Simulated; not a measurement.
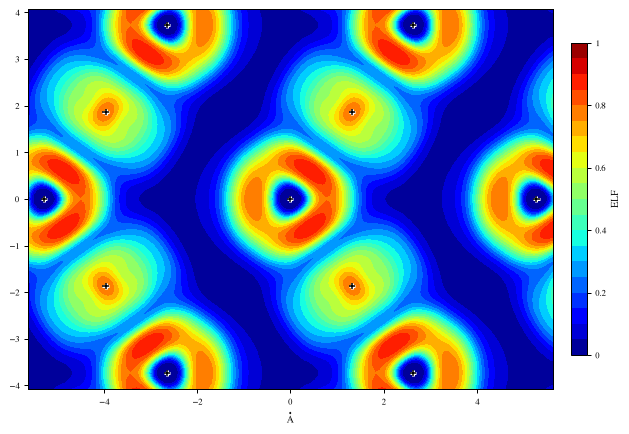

The electron localisation function on a plane through atoms (crosses mark nuclei in the plane).

Method: DFT, HSE06, plane waves, PAW.

Candidates:
A. Au$_{2}$S, a = 5.28 Å, b = 5.28 Å, c = 5.28 Å, α = 90.00°, β = 90.00°, γ = 90.00°. Space group Pn-3m; started from the measured structure prototype, which need not be the ambient phase.
B. GeSe, a = 11.01 Å, b = 3.80 Å, c = 4.54 Å, α = 90.00°, β = 90.00°, γ = 90.00°. Space group Pnma; started from the measured structure prototype, which need not be the ambient phase.
C. CsPbF$_{3}$, a = 4.83 Å, b = 4.83 Å, c = 4.83 Å, α = 90.00°, β = 90.00°, γ = 90.00°. Space group Pm-3m; started from the measured structure prototype, which need not be the ambient phase.

Question: Which candidate gave the map?

Answer: Candidate A: Au$_{2}$S on the (11̄0) plane of the conventional cell, which holds S and Au. Au–S (2.29 Å): the ELF peaks at about 0.90 in the valence shell of S, 0.7 Å from its nucleus, and is about 0.40 at the midpoint.

Timing: 3 timed runs behind this (HSE06 single point; inputs of 5 to 8 atoms) took 40 s to 2.3 min of wall time each, on one NVIDIA H100 GPU, with 2 threads of AMD EPYC 7R13 (Zen 3). The hosts were shared, and the program was a development build.
